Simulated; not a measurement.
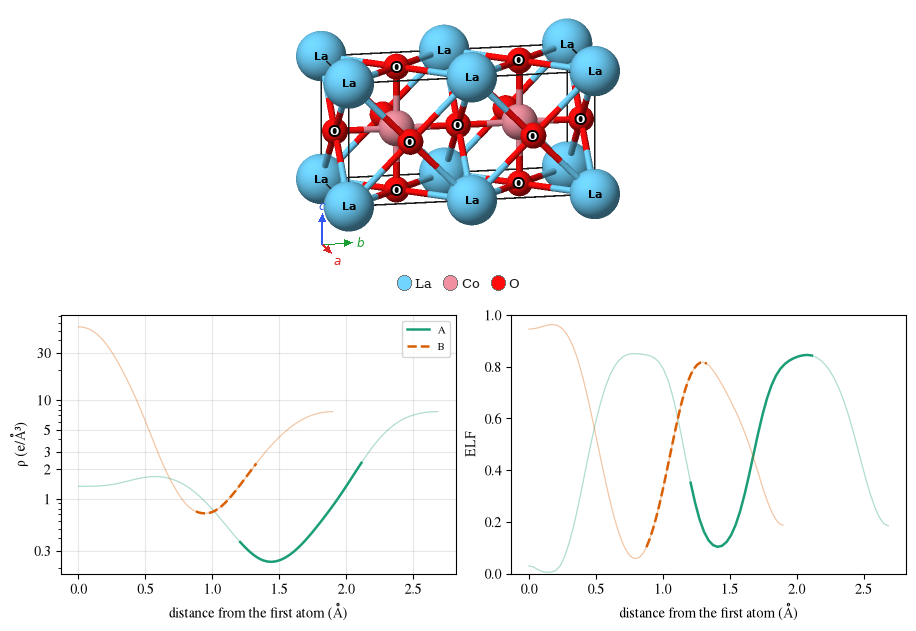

Figure. LaCoO3. Valence pseudo-density and electron localisation function along straight lines between neighbouring atoms. Thin, pale parts lie inside the atomic spheres. The structure is drawn too.

Space group Pm-3m; the program warned that a starting moment wasn't kept; spin-polarised.

All numbers below come from DFT, PAW plane waves, r2SCAN.

Core electrons are frozen (PAW), and the valence fields are smoothed inside the atomic spheres.

**Which curve belongs to which contact (Co–O and La–O)? The first atom named is at distance zero.**

Curve A: La–O (2.68 Å): the density is about 0.25 e/Å³ at the midpoint; the ELF is about 0.15 at the midpoint (a closed-shell, largely ionic contact). Curve B: Co–O (1.90 Å): ρ at the midpoint is about 0.71 e/Å³; the ELF peaks at about 0.80 in the valence shell of O, 0.6 Å from its nucleus, and is about 0.20 at the midpoint: no localised pair shows between them.

The run behind this (10 atoms in its input) took 3.9 min on 2 threads (processor not recorded). The command was `dft run input.yaml --threads 2 --pin off --max-ram 5120MiB --backend cpu --events-out ev --progress --plain --runs-dir out`. The program was a development build.
